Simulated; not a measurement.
Consider MgS.

Input

```
crystal:
  lattice: { a: 5.66624009, b: 5.66624009, c: 5.66624009, alpha: 90.0, beta: 90.0, gamma: 90.0 }
  space_group: 216
  reduce_to_primitive: true
  atoms:
    - { symbol: S, wyckoff: "4d", position: [0.25, 0.25, 0.75] }
    - { symbol: Mg, wyckoff: "4a", position: [0.0, 0.0, 0.0] }
hamiltonian:
  xc: cam_b3lyp
  pseudopotentials: { kind: paw }
  dispersion: d3bjatm
kpoints:
  mp_grid: { grid: [5, 5, 5] }
scf:
  occupations: { method: gaussian, width: 0.05 }
output:
  forces: true
  stress: true
  eigenvalues: true
  write_density: true
  write_potential: true
  elf: true
  volumetric_format: npy
```

Run with:

```sh
dft run input.yaml --threads 1 --pin off --max-ram 2560MiB --backend cpu --events-out ev --progress --plain --runs-dir out
```

Below, planes, directions and counts refer to the conventional cell (a = 5.67 Å, b = 5.67 Å, c = 5.67 Å, α = 90.00°, β = 90.00°, γ = 90.00°).

Space group F-43m; a cell that goes back to a database of computed crystals (as listed there, or changed since), not necessarily the ambient phase; computed pressure about −3 GPa in this cell.

Computed with Kohn-Sham DFT of a periodic cell, CAM-B3LYP with D3(BJ)-ATM, built-in PAW.

> What will maps of the valence pseudo-density and electron localisation function show?

Mg–S (2.45 Å): ρ is about 0.38 e/Å³ halfway; the ELF peaks at about 0.90 in the valence shell of S, 0.9 Å from its nucleus, and falls to about 0.05 next to Mg: a closed-shell, largely ionic contact.

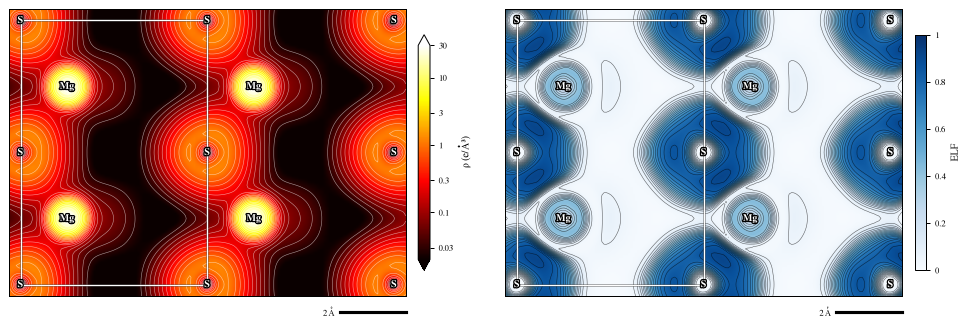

Computed valence pseudo-density and electron localisation function on the (101) plane of the conventional cell, in this order. 

In a PAW calculation such maps are meaningful between the atoms, not at the nuclei.

Cost: a run of the calculation behind this (2 atoms in its input) took 17 s of wall time on one thread of AMD EPYC 7R13 (Zen 3). The host was shared, so the time is rough. The program was a development build.
